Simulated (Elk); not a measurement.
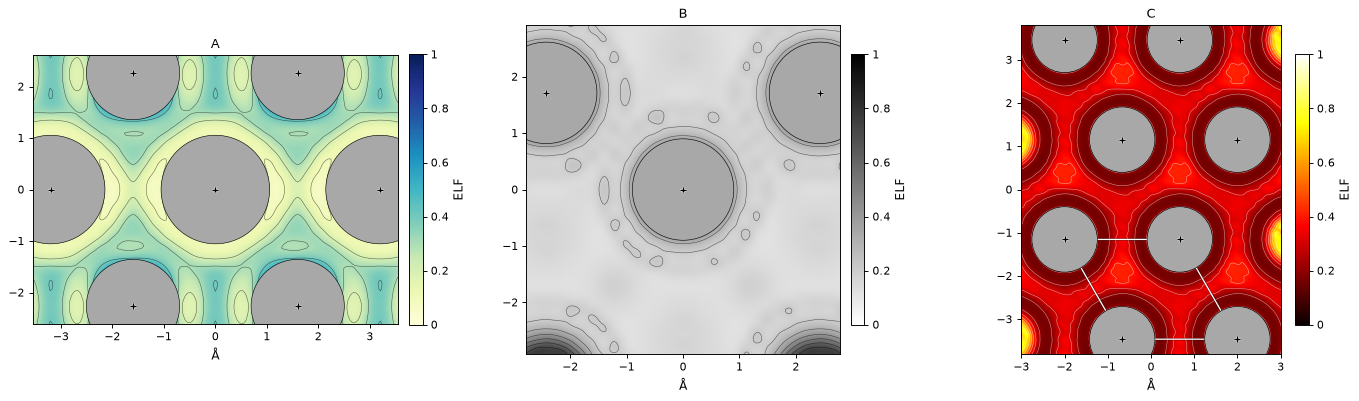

The electron localisation function of 3 systems, each on a plane through atoms (crosses mark nuclei in the plane; grey discs cover the cores).

Level of theory: DFT, PBE, all-electron APW+lo, Dirac cores, scalar-relativistic bands in Elk.

System 1: Ag, the (110) plane of the conventional cell. Space group P6₃/mmc.

System 2: ScRu, the (101) plane of the conventional cell. Space group Pm-3m; a cell that goes back to a database of computed crystals (as listed there, or changed since), not necessarily the ambient phase; computed without spin polarisation.

```
CELL_PARAMETERS angstrom
3.19853 0.00000 0.00000
0.00000 3.19853 0.00000
0.00000 0.00000 3.19853
ATOMIC_POSITIONS crystal
Sc 0.00000 0.00000 0.00000
Ru 0.50000 0.50000 0.50000
```

System 3: Zn, the (001) plane of the conventional cell. Space group P6₃/mmc.

Which map belongs to which system?

Answer. Panel A is system 2, ScRu: the plane holds Sc and Ru. Sc–Ru (2.77 Å): the ELF is about 0.25 at the midpoint; no localised pair shows between them. Panel B is system 1, Ag: the plane holds Ag. Ag–Ag (2.97 Å): the ELF is about 0.15 at the midpoint: no shared electron pair shows on this line. Panel C is system 3, Zn: the plane holds Zn. Zn–Zn (2.66 Å): the ELF is about 0.35 at the midpoint; no shared electron pair shows on this line.

Cost: 3 timed runs behind this (inputs of 2 atoms) needed 57 to 87 s of wall time each, on one thread of Arm Neoverse N1 (where recorded). Launch command: `OMP_NUM_THREADS=1 elk`. Some hosts were shared, so the times are rough.
